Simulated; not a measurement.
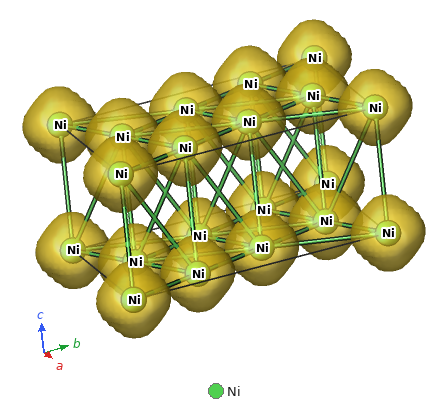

*Ni. Isosurfaces of the magnetisation density (up minus down) at +0.1 (yellow) and −0.1 e/Å³ (cyan), seen slightly off an axis. Sticks mark near contacts.*

Space group R-3m; a cell that goes back to a database of computed crystals (as listed there, or changed since), not necessarily the ambient phase; computed pressure about 27 GPa in this cell; spin-polarised.

The calculation used an electronic-structure code, DFT PBE, scalar-relativistic, plane waves, PAW.

Q: Which atoms carry the moments, and with what signs?

A: The largest spin moments sit on Ni: +0.6 μB (×7) in one cell of 7 atoms: parallel moments (a ferromagnetic arrangement) in this solution. The cell of the calculation (7 atoms) carries 4.1 μB of net spin moment. Only one sign reaches the isovalue.

The PBE cell relaxation behind this (7 atoms in its input) took 69 s on 8 threads of AMD EPYC 9R45 (Zen 5), with a peak memory of 2.6 GiB. The host was shared with other jobs. The program was a development build.
